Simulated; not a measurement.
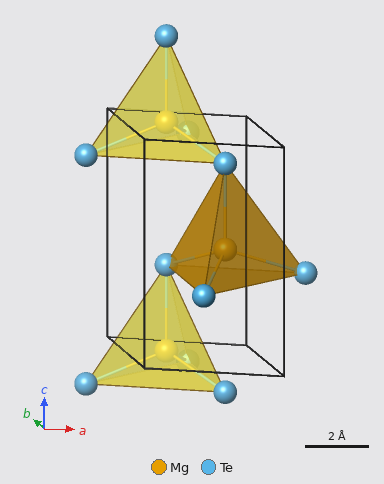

Crystal structure, polyhedral style, seen slightly off an axis. The conventional unit cell is outlined; an atom on or near a face, edge or corner is repeated at each equivalent position. Some neighbours outside the box are added.

MgTe, wurtzite, space group P6_3mc (No. 186), a = 4.578 Å, b = 4.578 Å, c = 7.455 Å, α = 90.00°, β = 90.00°, γ = 120.00°. The initial geometry was a structure listed in the Materials Project. Earlier steps of the study may have refined or changed the cell and positions. The program was used for an electronic-structure calculation on it.

This one geometry was computed with an electronic-structure code (DFT, plane waves, PAW) at six levels of theory: PBE0, PBE with spin-orbit coupling, LC-wPBE, HSE06, r2SCAN and dielectric-dependent PBE0 (fraction 1/eps_inf of PBE). It was relaxed beforehand with r2SCAN.

**Which level gives the highest pressure at this volume, and what does that say about its equilibrium volume?**

Highest: PBE with spin-orbit coupling (0.7 GPa), which points to the largest equilibrium volume. Lowest, with the smallest volume: LC-wPBE (-1.1 GPa). Levels within 0.5 GPa of each other can't be told apart.

**How does the band gap change with the level of theory?**

PBE with spin-orbit coupling: a gap of 2.20 eV, direct; r2SCAN: a gap of 3.16 eV, direct; HSE06: a gap of 3.32 eV, direct; dielectric-dependent PBE0 (fraction 1/eps_inf of PBE): a gap of 3.54 eV, direct; PBE0: a gap of 3.96 eV, direct; LC-wPBE: a gap of 7.82 eV, direct.

**Collect the results in a table.**

| level | cutoff (eV) | k-mesh of the run's cell | gap (eV) | pressure (GPa) |
| --- | --- | --- | --- | --- |
| PBE0 | 420 | 6×6×2 | 3.96 | -0.1 |
| PBE with spin-orbit coupling | 420 | 6×6×4 | 2.20 | 0.7 |
| LC-wPBE | 420 | 6×6×2 | 7.82 | -1.1 |
| HSE06 | 420 | 6×6×2 | 3.32 | -0.1 |
| r2SCAN | 500 | 6×6×4 | 3.16 | 0.0 |
| dielectric-dependent PBE0 (fraction 1/eps_inf of PBE) | 420 | 6×6×2 | 3.54 | 0.1 |

Gaps are taken on the k-mesh or band path of each run.

Timing: 6 timed runs behind this (inputs of 4 atoms) took 7.2 s to 2.2 min of wall time each (median 53 s), on 2 threads of AMD EPYC 7R13 (Zen 3), plus one NVIDIA H100 GPU for 5 of the runs. For example: r2SCAN single point, 7.2 s on 2 threads; PBE0 single point, 52 s on one NVIDIA H100 GPU, with 2 threads; LC-wPBE single point, 54 s on one NVIDIA H100 GPU, with 2 threads; HSE06 single point, 73 s on one NVIDIA H100 GPU, with 2 threads. The times give a sense of scale, and aren't a controlled comparison. The hosts were shared with other jobs. The program was a development build.
